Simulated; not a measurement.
Consider HfS (slab).

```cif
data_structure
_symmetry_space_group_name_H-M 'P 1'
_symmetry_Int_Tables_number 1
_cell_length_a 3.3986
_cell_length_b 4.8436
_cell_length_c 24.3310
_cell_angle_alpha 90.000
_cell_angle_beta 90.000
_cell_angle_gamma 110.538
_cell_volume 375.07
loop_
_atom_site_label
_atom_site_type_symbol
_atom_site_fract_x
_atom_site_fract_y
_atom_site_fract_z
_atom_site_occupancy
Hf1 Hf 0.72009 0.44029 0.31437 1
S1 S 0.00173 0.00349 0.31779 1
Hf2 Hf 0.42248 0.84498 0.39841 1
S2 S 0.70609 0.41216 0.41704 1
Hf3 Hf 0.13128 0.26258 0.49270 1
S3 S 0.41572 0.83147 0.50759 1
Hf4 Hf 0.84165 0.68323 0.58594 1
S4 S 0.12404 0.24799 0.59966 1
Hf5 Hf 0.54109 0.08216 0.67241 1
S5 S 0.83722 0.67441 0.69410 1
```

Computed with DFT PBE, scalar-relativistic, plane waves, PAW.

> What will maps of the valence pseudo-density and electron localisation function show?

Hf–S (2.60 Å): the density is about 0.38 e/Å³ at the midpoint; the ELF peaks at about 0.85 in the valence shell of S, 0.9 Å from its nucleus, and is about 0.30 at the midpoint.

> Does the calculation give a band gap?

It has no gap at the Fermi level in this calculation.

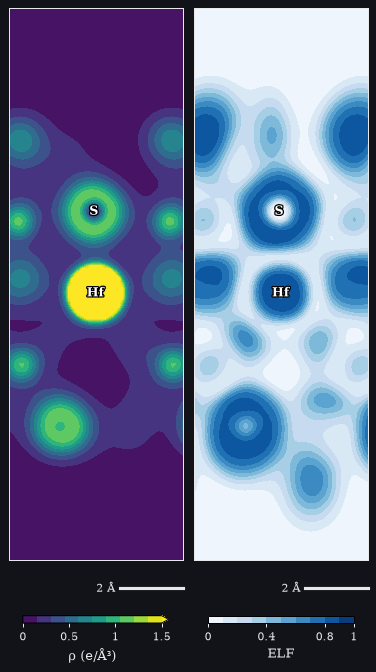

Computed valence pseudo-density and electron localisation function on the (100) plane of the calculation cell, a cut from vacuum to vacuum, in this order. Atoms just off the plane (S, 0.4 Å away and Hf, 0.9 Å away) can leave unmarked features too.

In a PAW calculation such maps are meaningful between the atoms, not at the nuclei.

Cost: the PBE relaxation behind this (10 atoms in its input) took 30 min (wall time) on one thread of Intel Xeon at 2.7 GHz, with a peak memory of 1.3 GiB. The command was `dft run input.yaml --threads 1 --pin off --max-ram 2560MiB --backend cpu --events-out ev --progress --plain --runs-dir out`. The host was shared, and the program was a development build.
